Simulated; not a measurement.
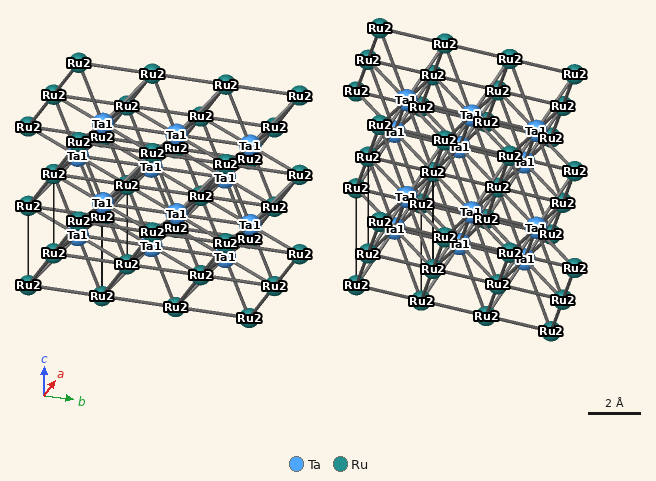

Two geometries of crystalline TaRu (set up in Cmmm), drawn at one scale. One is the start of a relaxation, the other its converged end. The picture is a ball-and-stick view of the cell of the calculation, repeated 2 × 3 × 2 with one cell outlined, seen from a free direction.

The calculation used Kohn-Sham DFT of a periodic cell, PBEsol, built-in PAW. (plane-wave cutoff 420 eV; k-point mesh 10 × 10 × 7; occupations fermi-dirac; smearing width 0.05 eV; no spin polarisation; cell and atoms relaxed; force threshold 0.01 eV/Å; at most 40 steps)

Question: Which one is relaxed?

Answer: The left one is the relaxed one. The run lets cell and atoms move. Over 17 accepted moves (20 points after the start) the energy falls by 201 meV per atom. All forces vanish by symmetry, so only the cell relaxes. The pressure goes from −8.74 to 0.01 GPa. The line search rejected the trial step at point 1 of the run, counted from 0. The SCF was repeated twice at an unchanged geometry on a basis and grid sized afresh for the cell, which shifted the energy by 25.7 meV per atom at most. The atoms keep their places relative to the cell (all moves are under 0.005 Å). The drawn cell changes as follows: a = b 2.867 → 3.015 Å (+5.2 %), c 4.162 → 3.409 Å (−18.1 %), γ 109.5° → 90.0°; the volume changes by −3.9 %. Among the contacts that change: Ta1–Ta1 3.308 → 4.263 Å, Ta1–Ru2 3.133 → 2.730 Å, Ta1–Ta1 (another image) 2.867 → 3.015 Å, Ru2–Ru2 2.867 → 3.015 Å. The space group (tolerance 0.01 Å) goes from Cmmm (No. 65) to P4/mmm (No. 123). At step 1 the optimiser overshot: the energy rose above the start, and later steps came back. Cost: 51 s on 2 threads of Arm Neoverse V1, on a shared host, peak memory 0.37 GiB.
